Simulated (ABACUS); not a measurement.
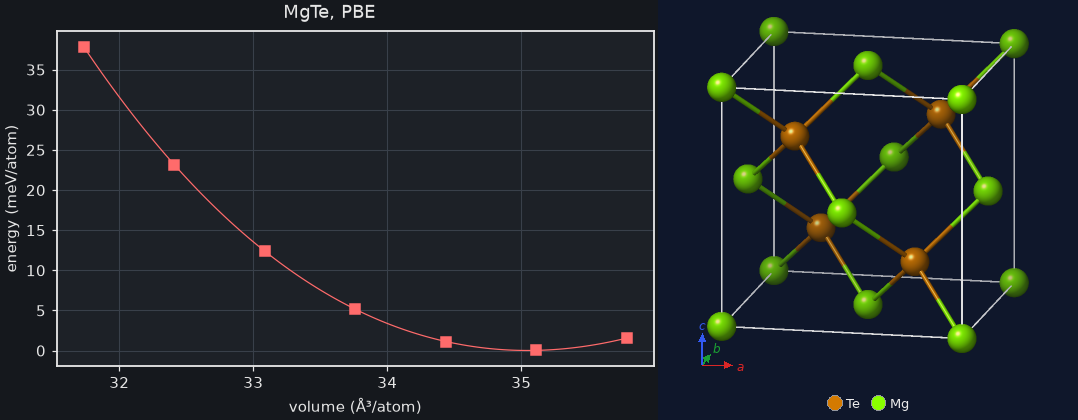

The picture above shows the energy against volume for MgTe, space group F-43m (No. 216). The conventional cell is drawn beside the plot.

Starting cell:
```cif
data_structure
_symmetry_space_group_name_H-M 'P 1'
_symmetry_Int_Tables_number 1
_cell_length_a 4.5707
_cell_length_b 4.5707
_cell_length_c 4.5707
_cell_angle_alpha 60.000
_cell_angle_beta 60.000
_cell_angle_gamma 60.000
_cell_volume 67.52
loop_
_atom_site_label
_atom_site_type_symbol
_atom_site_fract_x
_atom_site_fract_y
_atom_site_fract_z
_atom_site_occupancy
Te1 Te 0.25000 0.25000 0.25000 1
Mg1 Mg 0.00000 0.00000 0.00000 1
```

How it was computed, with ABACUS 3.10.1: DFT in plane waves or numerical atomic orbitals with pseudopotentials, no spin polarisation; energies at scaled volumes of the given cell, shape and fractions fixed, counted from the fit's minimum, third-order Birch-Murnaghan fit. Level: PBE.

| setting | value |
| --- | --- |
| k mesh | 7×7×7 |
| occupations | Fermi–Dirac |
| smearing width | 0.05 eV |
| potentials | PseudoDojo NC SR 0.4.1 PBE standard |
| wave cutoff | 1361 eV |
| density cutoff | 5442 eV |
| program settings | basis DZP |

From this curve and the settings, what does the calculation give for the pressure at the same points?

The pressure falls from 4.00 GPa at volume 31.74 Å³/atom to −0.66 GPa at 35.79 Å³/atom, and changes sign near 35.05 Å³/atom.

| volume (Å³/atom) | pressure (GPa) |
| --- | --- |
| 31.74 | 4.00 |
| 32.41 | 3.01 |
| 33.09 | 2.13 |
| 33.76 | 1.33 |
| 34.44 | 0.60 |
| 35.11 | −0.06 |
| 35.79 | −0.66 |

Note: home made orbitals.

Time and hardware: 8 timed runs behind this (PBE equation of state; inputs of 2 atoms) took 4.6 to 35 s of wall time each (median 5 s), on 4 MPI ranks of Intel Xeon at 2.8 GHz (Skylake/Cascade Lake). Launch command: `OMP_NUM_THREADS=1 mpirun -np 4 abacus > log`. The hosts were shared with other jobs.
